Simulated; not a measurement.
## Electronic structure of GdCo3B2 in real space

```
CELL_PARAMETERS angstrom
5.02863 0.00000 0.00000
-2.51431 4.35492 0.00000
0.00000 0.00000 3.00781
ATOMIC_POSITIONS crystal
Gd 0.00000 0.00000 0.00000
Co 0.50000 0.00000 0.50000
Co 0.50000 0.50000 0.50000
Co 0.00000 0.50000 0.50000
B 0.33333 0.66667 0.00000
B 0.66667 0.33333 0.00000
```

Space group P6/mmm; started from the GdCo3B2 prototype; spin-polarised.

These are results of DFT PBE, scalar-relativistic, plane waves, PAW, not measurements.

The density is the valence pseudo-density of a PAW calculation; it isn't the true density close to the nuclei.

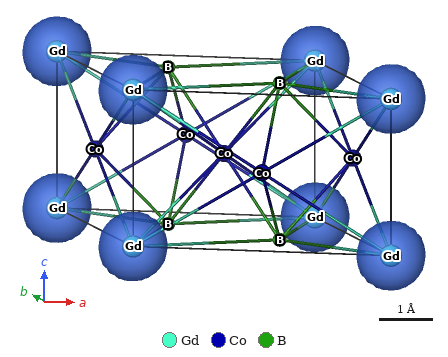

Figure 1. Isosurface of the magnetisation density (up minus down) at +1.5 e/Å³ (blue), seen slightly off an axis. Sticks mark near contacts.

### Where is the spin, and how is it ordered?

The largest spin moments sit on Gd: +6.9 μB in one cell of 6 atoms: parallel main moments, as the calculation's own cell holds one site of this kind. The cell of the calculation (6 atoms) carries 7.0 μB of net spin moment.

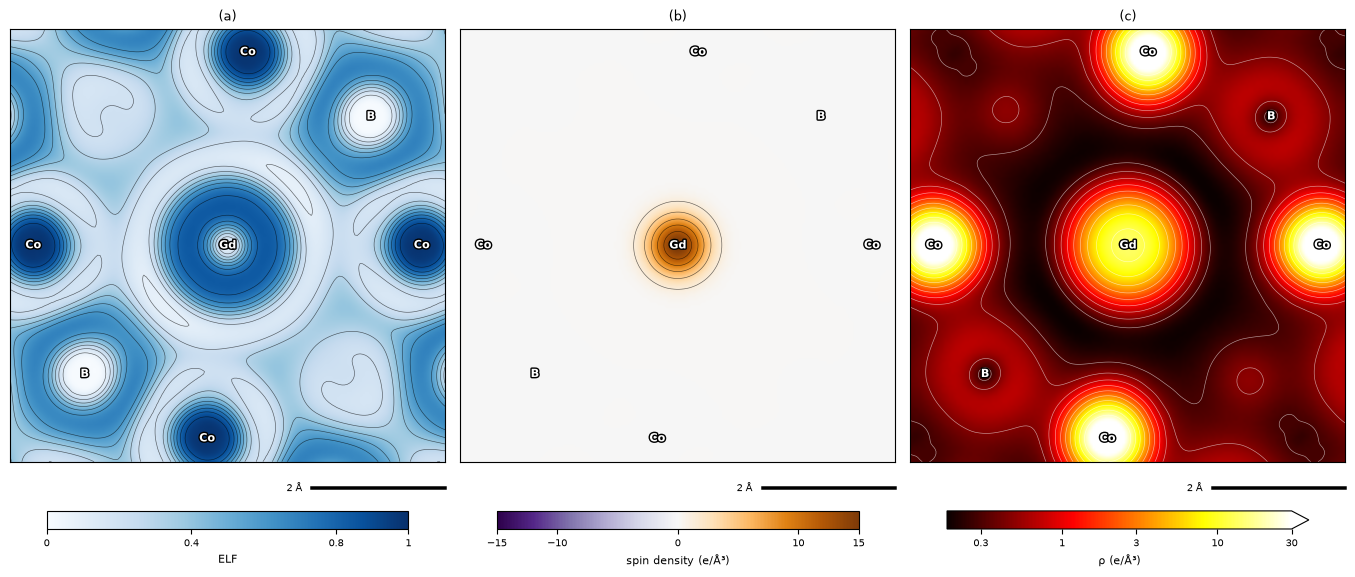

Figure 2. (a) electron localisation function; (b) spin density; (c) valence pseudo-density on the (111) plane of the conventional cell.

### What do the fields say about this system?

Atoms in the plane: Gd, Co and B.
Co–B (2.09 Å): ρ is about 0.56 e/Å³ halfway; the ELF peaks at about 0.70 in the valence shell of B, 0.7 Å from its nucleus, and is about 0.30 at the midpoint.
Gd–B (2.90 Å): ρ at the midpoint is about 0.18 e/Å³; the ELF peaks at about 0.60 in the valence shell of B, 0.8 Å from its nucleus, and drops to about 0.10 between the two atoms.
Gd–Co (2.93 Å): ρ at the midpoint is about 0.21 e/Å³; the ELF is about 0.15 at the midpoint; no localised pair shows between them.
Between the atoms the lowest density in this plane is 0.18 e/Å³.
The features right at Gd and Co lie inside the PAW spheres, where the map follows smoothed inner orbitals and isn't to be read closely.

### Does the calculation make it a metal, or give it a gap?

It is gapless in this calculation (a metal or semimetal).

### Which way does charge flow, and how much by Bader's partition?

Electrons move from Gd towards Co and B. Bader charges: Gd +1.37, Co −0.16 and B −0.44 e.

Timing: the run behind this (6 atoms in its input, 2 SCF iterations) needed 25 s of wall time on 4 threads of Intel Xeon Gold 6455B (Sapphire Rapids), with a peak memory of 0.98 GiB. Launch command: `dft run input.yaml --threads 4 --pin off --max-ram 8192MiB --backend cpu --events-out ev --progress --plain --runs-dir out`. The host was shared, and the program was a development build.
